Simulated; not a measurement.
Run report: Ru4S, geometry relaxation (part 1 of 2)

The run: geometry relaxation of Ru4S (slab, 5 atoms in the cell). Method and program: DFT PBE, scalar-relativistic, plane waves, PAW, PAW set soft_1, no spin polarisation.

The structure derives from an entry of the Crystallography Open Database. The input holds or restrains some coordinates.

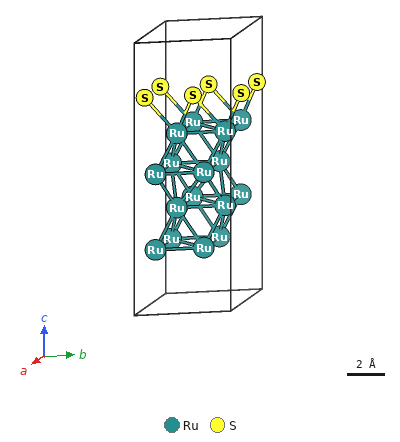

*The input geometry (ball-and-stick view of the 2 × 2 repeat of the cell, with the vacuum cut short, seen slightly off an axis). An atom can appear more than once, as a periodic image.*

Summary

| quantity | value |
| --- | --- |
| outcome | converged under the restraints of the input |
| electrons treated | 70 |
| free energy | −24415.0319 eV |
| work function, top face | 4.91 eV |
| work function, bottom face | 5.05 eV |
| Fermi energy | 7.633 eV |
| gap on the k-point mesh | none (metallic) |
| final volume | 140.08 Å³ |
| work function (upper face) | 4.91 eV |
| largest force (length of the vector) at the end, held atoms and coordinates included | 0.617 eV/Å |
| hardware | 1 thread of Intel Xeon @ 2.50GHz (Skylake/Cascade Lake), 32 GiB of memory available, shared host |
| wall time | 2.4 min |
| peak memory | 0.64 GiB |

Warnings of the run: the exchange-correlation potential is rough where the density is thin.

The input
```yaml
crystal:
  lattice:
    - [2.7197977462, 0.0, 0.0]
    - [-1.3598988731, 2.3554139414, 0.0]
    - [0.0, 0.0, 21.8663388879]
  atoms:
    - { symbol: Ru, position: [0.6666666667, 0.3333333333, 0.1829295714] }
    - { symbol: Ru, position: [0.3333333333, 0.6666666667, 0.2811778374] }
    - { symbol: Ru, position: [0.6666666667, 0.3333333333, 0.3790816285] }
    - { symbol: Ru, position: [0.3333333333, 0.6666666667, 0.4740774823] }
    - { symbol: S, position: [0.3333333333, 1.0, 0.5708511234] }
basis:
  ecutwfc: 420
kpoints:
  mp_grid: { grid: [12, 12, 1] }
hamiltonian:
  xc: pbe
  pseudopotentials: { kind: paw, paw: { folder: soft_1 } }
scf:
  occupations: { method: gaussian, width: 0.1 }
output:
  forces: true
  eigenvalues: true
  write_density: true
  write_potential: true
  elf: true
  volumetric_format: npy
relax:
  adjacent_minimum: "off"
  f_tol: 0.025
  max_steps: 16
  constraints: [{ sites: [0, 1, 2, 3] }, { sites: [4], fix: xy }]
efield:
  axis: 3
  dipole_correction: true
  ramp_width: 0.04
```

Command:
```bash
dft run input.yaml --threads 1 --pin off --max-ram 3072MiB --backend cpu --events-out ev --progress --plain --runs-dir out
```

Log
```
Engine: dft, x86_64-unknown-linux-gnu
Pseudopotentials: kind: paw
Pseudopotential: Ru, paw, valence charge 16, recommended cutoff 420 eV (normal), [file]
Pseudopotential: S, paw, valence charge 6, recommended cutoff 420 eV (normal), [file]
Functional definition: PBE
  parameter kappa = 0.804
  parameter beta = 0.06672455060314922
  exchange = pbe_x(kappa = kappa, mu = beta*pi^2/3)
  correlation = pbe_c(beta = beta)
Crystal: 5 atoms, lattice volume = 140.081 Å³
Basis set: ecut = 420 eV, 2767 PW (Γ), exchange–correlation on 40×40×300 points (8 copies of the dense FFT grid, shifted against one another)
Bands: 42, of which v1, the nominal top of the filled ones, is band 35 counted from 1 (34 counted from 0)
Symmetry: 1 space group operations
Space group: P1 (ITA 1), of the structure as read, at distance tolerance 5.2e-5 Å
k-points: 74 of 144 (time reversal used)
Non-local potential: Ru, projectors of the file, l = 0: 3, l = 1: 2, l = 2: 2, l = 3: 1
Non-local potential: S, projectors of the file, l = 0: 2, l = 1: 2, l = 2: 1
PAW form: soft (Blöchl's): semilocal exchange-correlation on the pseudo side does not see the compensation charge
PAW one-centre angular grid: Ru, 590 points (default); XC on 64 Gauss nodes
PAW one-centre angular grid: S, 110 points (default); XC on 64 Gauss nodes
Initial density: superposition of atomic densities (neutral atoms: chi_scale 0, normalization atom)
Initial wavefunctions: pseudopotential atomic-orbital guess
Functional: x = pbe(κ = 0.804, μ = 0.2195149727645171), c = pbe(β = 0.06672455060314922)
SCF iter   1: F=—  HF=-24417.537159 eV  |F-HF|=—  |Δ(HF+E_count)|=         —  Δρ=7.17e-2  dr2=1.05e1  ethr=3.10e-3  p=-0.000 e·Å  D=-1.81e-7 V/Å  ΔV_dip=0.00 eV  dr2_dipole=9.22e-3  V_vac-E_F(+/−)=5.89/5.89 eV  ⟨swp⟩=9.0  Hψ=14614  notcnv=0
efield: sawtooth ramp at fractional position 0.8569 (placed from the atoms, in the widest stretch of the axis that holds none; the zero of the levels goes with the place), width 0.0400; the density the first Hamiltonian is built on has a dipole p = -0.000 e·Å; the dipole correction subtracts the counter field D = -1.81e-7 V/Å, which shifts the + side's vacuum level by +0.00 eV against the − side's; the planar-averaged density in the ramp window peaks in size at 4.6e-6 e/Å³
preconditioner: auto → LDOS  [metal: Δε(μ)=0.003 eV  Ē_g=5.509 eV  σ=0.100 eV  W_gap=0.01  n_scr=16 (ndim 8)  ℏωp=19.3 eV  f_vac=0.457  D(μ)=6.04/eV (n_scr^D=48)  β→1.0]
SCF iter   2: F=—  HF=-24417.266661 eV  |F-HF|=—  |Δ(HF+E_count)|=   2.70e-1  Δρ=6.96e-2  dr2=8.18e0  ethr=3.10e-3  p=0.006 e·Å  D=7.21e-3 V/Å  ΔV_dip=-0.16 eV  dr2_dipole=3.11e-1  V_vac-E_F(+/−)=4.84/5.00 eV  ⟨swp⟩=3.5  Hψ=8443  notcnv=0  defer=98
SCF iter   3: F=—  HF=-24415.064331 eV  |F-HF|=—  |Δ(HF+E_count)|=    2.20e0  Δρ=8.00e-3  dr2=1.65e-1  ethr=3.10e-3  p=0.011 e·Å  D=1.49e-2 V/Å  ΔV_dip=-0.32 eV  dr2_dipole=2.47e-2  V_vac-E_F(+/−)=4.98/5.31 eV  ⟨swp⟩=3.0  Hψ=7357  notcnv=0  defer=93
SCF iter   4: F=—  HF=-24415.026060 eV  |F-HF|=—  |Δ(HF+E_count)|=   3.83e-2  Δρ=2.51e-3  dr2=1.81e-2  ethr=2.36e-4  p=0.005 e·Å  D=7.10e-3 V/Å  ΔV_dip=-0.16 eV  dr2_dipole=4.30e-5  V_vac-E_F(+/−)=4.97/5.12 eV  ⟨swp⟩=3.1  Hψ=6085  notcnv=0  defer=93
SCF iter   5: F=—  HF=-24415.023555 eV  |F-HF|=—  |Δ(HF+E_count)|=   2.50e-3  Δρ=9.61e-4  dr2=1.47e-3  ethr=2.59e-5  p=0.007 e·Å  D=8.95e-3 V/Å  ΔV_dip=-0.20 eV  dr2_dipole=1.05e-4  V_vac-E_F(+/−)=4.91/5.10 eV  ⟨swp⟩=2.4  Hψ=4898  notcnv=0  defer=93
SCF iter   6: F=—  HF=-24415.023767 eV  |F-HF|=—  |Δ(HF+E_count)|=   2.12e-4  Δρ=3.13e-4  dr2=1.45e-4  ethr=2.10e-6  p=0.007 e·Å  D=8.43e-3 V/Å  ΔV_dip=-0.18 eV  dr2_dipole=5.07e-5  V_vac-E_F(+/−)=4.89/5.07 eV  ⟨swp⟩=2.9  Hψ=5558  notcnv=0  defer=93
SCF iter   7: F=—  HF=-24415.023867 eV  |F-HF|=—  |Δ(HF+E_count)|=   1.00e-4  Δρ=9.27e-5  dr2=1.87e-5  ethr=2.07e-7  p=0.006 e·Å  D=7.79e-3 V/Å  ΔV_dip=-0.17 eV  dr2_dipole=8.68e-6  V_vac-E_F(+/−)=4.88/5.05 eV  ⟨swp⟩=2.0  Hψ=4487  notcnv=0  defer=93
SCF iter   8: F=-24415.023877 eV  HF=-24415.023877 eV  |F-HF|=5.33e-7  |Δ(HF+E_count)|=   9.25e-6  Δρ=2.64e-5  dr2=8.97e-7  ethr=2.23e-8  p=0.006 e·Å  D=7.57e-3 V/Å  ΔV_dip=-0.17 eV  dr2_dipole=8.03e-8  V_vac-E_F(+/−)=4.88/5.05 eV  ⟨swp⟩=21.2  Hψ=32886  notcnv=0
SCF 1 converged in 8 iterations: F = -24415.023877 eV  dr2 = 8.97e-7
  greatest PAW one-centre occupation: 1.000 electrons in one spin orbital (limit 2), on the Ru atom at site 2 (counted from 0), in its partial waves of l = 0
relax step   1: F+E_penalty+E_count = -24415.02387721 eV  Δ(F+E_penalty+E_count) = +0.000e0 eV  max|allowed force component| = 3.148e-1 eV/Å  Δτ_max = 0.0000 Å  (8 SCF iters, dr2 threshold 1.56e-5 eV, accepted)
Initial density: handed on by an earlier stage of this run
Initial wavefunctions: those handed on with the density
iter 1 solved again at ethr=1.41e-6 eV; its pass at ethr=3.10e-3 eV (dr2=9.85e-4 eV) is discarded
SCF iter   1: F=—  HF=-24415.030009 eV  |F-HF|=—  |Δ(HF+E_count)|=         —  Δρ=9.31e-4  dr2=9.87e-4  ethr=1.41e-6  p=0.006 e·Å  D=7.57e-3 V/Å  ΔV_dip=-0.17 eV  dr2_dipole=1.91e-5  V_vac-E_F(+/−)=4.88/5.05 eV  ⟨swp⟩=3.0  Hψ=10815  notcnv=0  defer=76
efield: sawtooth ramp at fractional position 0.8569 (handed on by an earlier solve), width 0.0400; the density the first Hamiltonian is built on has a dipole p = 0.006 e·Å; the dipole correction subtracts the counter field D = 7.57e-3 V/Å, which shifts the + side's vacuum level by -0.17 eV against the − side's; the planar-averaged density in the ramp window peaks in size at 6.2e-6 e/Å³
preconditioner: auto → LDOS  [metal: Δε(μ)=0.022 eV  Ē_g=5.154 eV  σ=0.100 eV  W_gap=0.12  n_scr=16 (ndim 8)  ℏωp=19.3 eV  f_vac=0.461  D(μ)=5.03/eV (n_scr^D=16)  β→1.0]
SCF iter   2: F=—  HF=-24415.029985 eV  |F-HF|=—  |Δ(HF+E_count)|=   2.38e-5  Δρ=4.59e-4  dr2=7.24e-4  ethr=1.41e-6  p=0.005 e·Å  D=6.68e-3 V/Å  ΔV_dip=-0.15 eV  dr2_dipole=6.44e-5  V_vac-E_F(+/−)=4.90/5.05 eV  ⟨swp⟩=2.4  Hψ=5420  notcnv=0  defer=76
SCF iter   3: F=—  HF=-24415.029864 eV  |F-HF|=—  |Δ(HF+E_count)|=   1.21e-4  Δρ=1.86e-4  dr2=1.05e-4  ethr=1.03e-6  p=0.005 e·Å  D=6.98e-3 V/Å  ΔV_dip=-0.15 eV  dr2_dipole=5.68e-6  V_vac-E_F(+/−)=4.89/5.05 eV  ⟨swp⟩=2.9  Hψ=5912  notcnv=0  defer=76
SCF iter   4: F=-24415.029836 eV  HF=-24415.029839 eV  |F-HF|=2.93e-6  |Δ(HF+E_count)|=   2.49e-5  Δρ=3.75e-5  dr2=4.02e-6  ethr=8.85e-9  p=0.005 e·Å  D=6.87e-3 V/Å  ΔV_dip=-0.15 eV  dr2_dipole=2.21e-9  V_vac-E_F(+/−)=4.90/5.05 eV  ⟨swp⟩=17.9  Hψ=35171  notcnv=0
SCF 2 converged in 4 iterations: F = -24415.029836 eV  dr2 = 4.02e-6
relax step   2: F+E_penalty+E_count = -24415.02983599 eV  Δ(F+E_penalty+E_count) = -5.959e-3 eV  max|allowed force component| = 1.545e-1 eV/Å  Δτ_max = 0.0256 Å  (4 SCF iters, dr2 threshold 6.19e-6 eV, accepted)
SCF iter   1: F=—  HF=-24415.032005 eV  |F-HF|=—  |Δ(HF+E_count)|=         —  Δρ=9.37e-4  dr2=1.09e-3  ethr=1.42e-5  p=0.005 e·Å  D=6.87e-3 V/Å  ΔV_dip=-0.15 eV  dr2_dipole=1.37e-5  V_vac-E_F(+/−)=4.90/5.05 eV  ⟨swp⟩=3.5  Hψ=7508  notcnv=0  defer=69
efield: sawtooth ramp at fractional position 0.8569 (handed on by an earlier solve), width 0.0400; the density the first Hamiltonian is built on has a dipole p = 0.005 e·Å; the dipole correction subtracts the counter field D = 6.87e-3 V/Å, which shifts the + side's vacuum level by -0.15 eV against the − side's; the planar-averaged density in the ramp window peaks in size at 6.2e-6 e/Å³
preconditioner: auto → LDOS  [metal: Δε(μ)=0.032 eV  Ē_g=5.139 eV  σ=0.100 eV  W_gap=0.18  n_scr=16 (ndim 8)  ℏωp=19.3 eV  f_vac=0.460  D(μ)=4.87/eV (n_scr^D=16)  β→1.0]
SCF iter   2: F=—  HF=-24415.032007 eV  |F-HF|=—  |Δ(HF+E_count)|=   1.57e-6  Δρ=4.46e-4  dr2=6.45e-4  ethr=1.55e-6  p=0.005 e·Å  D=6.05e-3 V/Å  ΔV_dip=-0.13 eV  dr2_dipole=8.56e-5  V_vac-E_F(+/−)=4.92/5.05 eV  ⟨swp⟩=2.0  Hψ=5483  notcnv=0  defer=69
SCF iter   3: F=—  HF=-24415.031910 eV  |F-HF|=—  |Δ(HF+E_count)|=   9.66e-5  Δρ=1.87e-4  dr2=1.06e-4  ethr=9.21e-7  p=0.005 e·Å  D=6.36e-3 V/Å  ΔV_dip=-0.14 eV  dr2_dipole=4.97e-6  V_vac-E_F(+/−)=4.91/5.05 eV  ⟨swp⟩=2.6  Hψ=5285  notcnv=0  defer=69
SCF iter   4: F=—  HF=-24415.031884 eV  |F-HF|=—  |Δ(HF+E_count)|=   2.61e-5  Δρ=3.09e-5  dr2=2.87e-6  ethr=1.52e-7  p=0.005 e·Å  D=6.27e-3 V/Å  ΔV_dip=-0.14 eV  dr2_dipole=5.55e-8  V_vac-E_F(+/−)=4.91/5.05 eV  ⟨swp⟩=2.8  Hψ=5538  notcnv=0  defer=69
SCF iter   5: F=-24415.031884 eV  HF=-24415.031885 eV  |F-HF|=2.55e-7  |Δ(HF+E_count)|=   4.63e-7  Δρ=1.29e-5  dr2=5.21e-7  ethr=2.13e-9  p=0.005 e·Å  D=6.28e-3 V/Å  ΔV_dip=-0.14 eV  dr2_dipole=1.99e-9  V_vac-E_F(+/−)=4.91/5.05 eV  ⟨swp⟩=18.8  Hψ=30949  notcnv=0
SCF 3 converged in 5 iterations: F = -24415.031884 eV  dr2 = 5.21e-7
relax step   3: F+E_penalty+E_count = -24415.03188435 eV  Δ(F+E_penalty+E_count) = -2.048e-3 eV  max|allowed force component| = 7.118e-3 eV/Å  Δτ_max = 0.0257 Å  (5 SCF iters, dr2 threshold 1.49e-6 eV, accepted)
iter 1 solved again at ethr=7.42e-10 eV; its pass at ethr=3.10e-3 eV (dr2=5.20e-7 eV) is discarded
SCF iter   1: F=—  HF=-24415.031846 eV  |F-HF|=—  |Δ(HF+E_count)|=         —  Δρ=1.28e-5  dr2=5.20e-7  ethr=7.42e-10  p=0.005 e·Å  D=6.28e-3 V/Å  ΔV_dip=-0.14 eV  dr2_dipole=1.48e-9  V_vac-E_F(+/−)=4.91/5.05 eV  ⟨swp⟩=1.0  Hψ=7992  notcnv=0
efield: sawtooth ramp at fractional position 0.8569 (handed on by an earlier solve), width 0.0400; the density the first Hamiltonian is built on has a dipole p = 0.005 e·Å; the dipole correction subtracts the counter field D = 6.28e-3 V/Å, which shifts the + side's vacuum level by -0.14 eV against the − side's; the planar-averaged density in the ramp window peaks in size at 6.2e-6 e/Å³
preconditioner: auto → LDOS  [metal: Δε(μ)=0.033 eV  Ē_g=5.139 eV  σ=0.100 eV  W_gap=0.18  n_scr=16 (ndim 8)  ℏωp=19.3 eV  f_vac=0.460  D(μ)=4.88/eV (n_scr^D=16)  β→1.0]
SCF iter   2: F=—  HF=-24415.031885 eV  |F-HF|=—  |Δ(HF+E_count)|=   3.93e-5  Δρ=1.62e-5  dr2=8.86e-7  ethr=7.42e-10  p=0.005 e·Å  D=6.30e-3 V/Å  ΔV_dip=-0.14 eV  dr2_dipole=9.26e-9  V_vac-E_F(+/−)=4.91/5.05 eV  ⟨swp⟩=2.0  Hψ=5467  notcnv=0
SCF iter   3: F=-24415.031885 eV  HF=-24415.031885 eV  |F-HF|=1.64e-8  |Δ(HF+E_count)|=   1.89e-7  Δρ=2.49e-6  dr2=2.40e-8  ethr=1.43e-10  p=0.005 e·Å  D=6.29e-3 V/Å  ΔV_dip=-0.14 eV  dr2_dipole=5.85e-11  V_vac-E_F(+/−)=4.91/5.05 eV  ⟨swp⟩=9.9  Hψ=27257  notcnv=0
SCF 4 converged in 3 iterations: F = -24415.031885 eV  dr2 = 2.40e-8
relax step   4: F+E_penalty+E_count = -24415.03188469 eV  Δ(F+E_penalty+E_count) = -3.495e-7 eV  max|allowed force component| = 7.226e-3 eV/Å  Δτ_max = 0.0000 Å  (3 SCF iters, accepted)
```

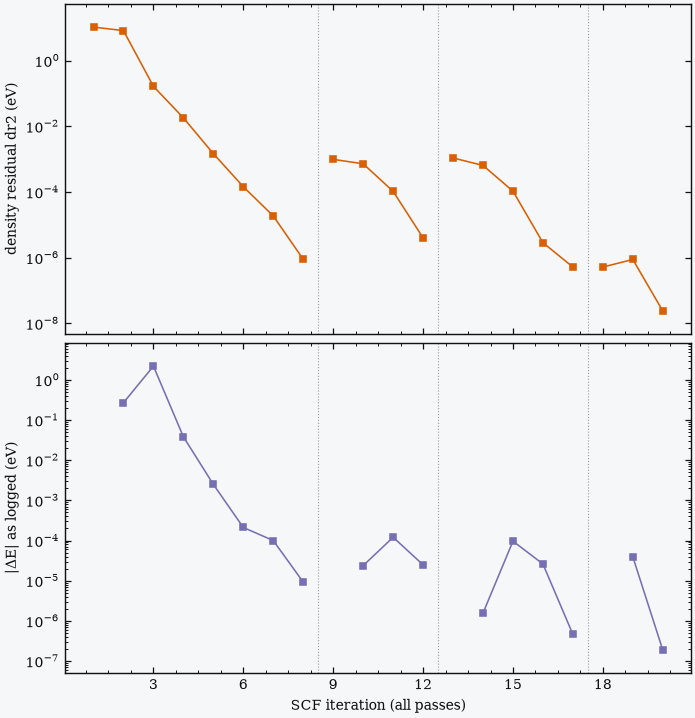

*Convergence of the self-consistent field: density residual dr2 and size of the energy change against the SCF iteration. The dotted lines part the SCF passes of the relaxation: geometry steps, rejected trials and re-solves on a re-selected basis.*

The passes take 8, 4, 5 and 3 iterations.

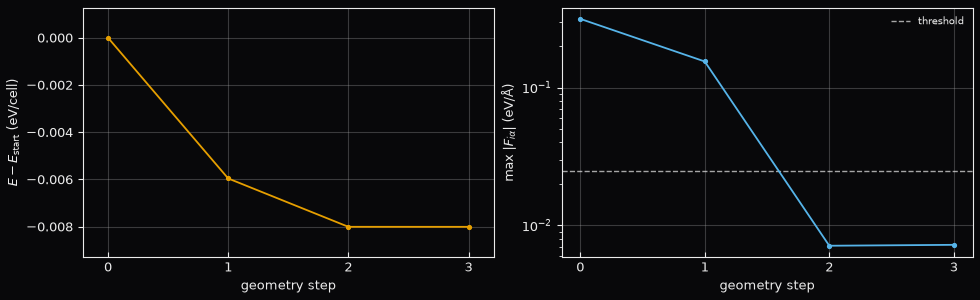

*Progress of the restrained relaxation, step by step (the first geometry is step 0 here and step 1 in the log).*
